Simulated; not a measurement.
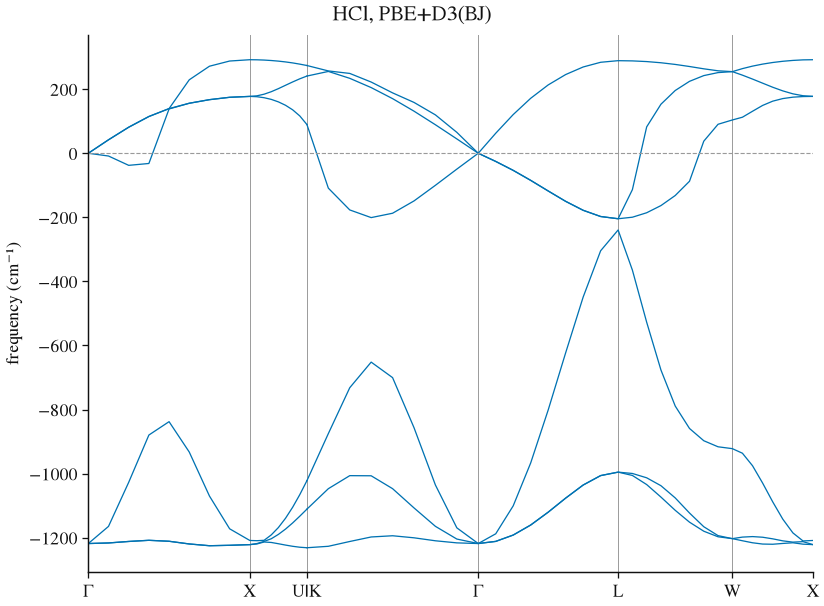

The plot gives the computed phonon dispersion along Γ–X–U|K–Γ–L–W–X for HCl, space group Fm-3m (No. 225). Imaginary frequencies are drawn as negative.

Cell as given: a = 3.146 Å, b = 3.146 Å, c = 3.146 Å, α = 60.00°, β = 60.00°, γ = 60.00°; 2 atoms.

Method: harmonic phonon frequencies at points of high symmetry, interpolated from the force constants of a q mesh with the long-range term in polar insulators, imaginary frequencies are negative; plane waves with PAW datasets, Γ-centred k mesh. Level: PBE with D3(BJ), no spin polarisation.

- wave cutoff: 420 eV
- k mesh: 16×16×16
- occupations: Fermi–Dirac
- smearing width: 0.15 eV
- volume relative to the relaxed cell: 0.98
- phonon method: linear response
- q mesh: 4×4×4

This calculation gives: highest frequency on the path 292.0 cm⁻¹, lowest frequency at U 1231.3i cm⁻¹ and lowest frequency on the path 1231.3i cm⁻¹.

Now the cell is expanded by 4.1 % in volume, to 11.46 Å³/atom. What happens?

The highest frequency on the path falls from 292.0 to 281.0 cm⁻¹ (−3.8 %), the lowest frequency at U goes from 1231.3i to 1222.1i cm⁻¹ and the lowest frequency on the path goes from 1231.3i to 1222.1i cm⁻¹. The shift of the highest frequency on the path amounts to a Grüneisen parameter of 0.96. Both cells are dynamically unstable.

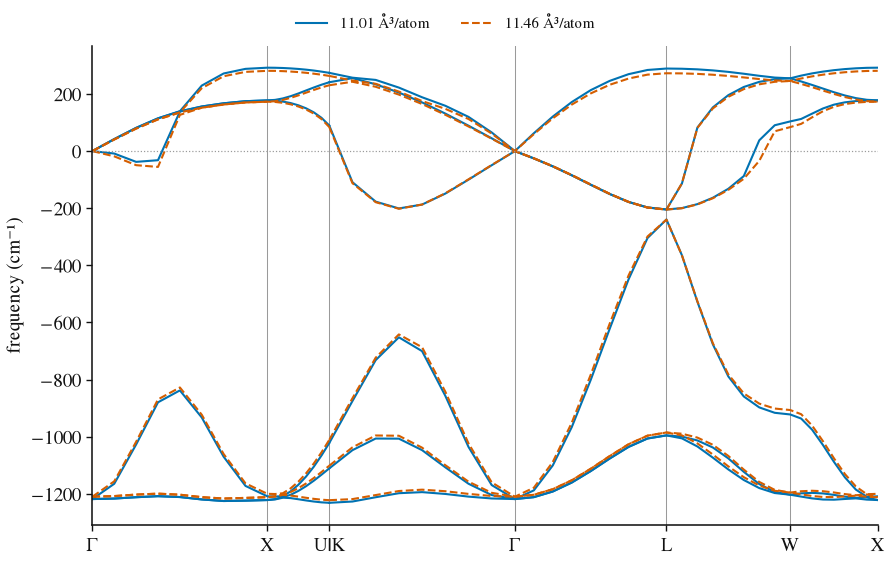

The two results together.

For both, limits of the calculation: levels loosely converged; metal sensitive to the k mesh; vibrations at or below zero.

Of two timed runs behind this (PBE+D3(BJ) phonon), the shorter took 2.9 min of wall time and the longer 3.2 min, on 2 threads (processor not recorded). The program was a development build.
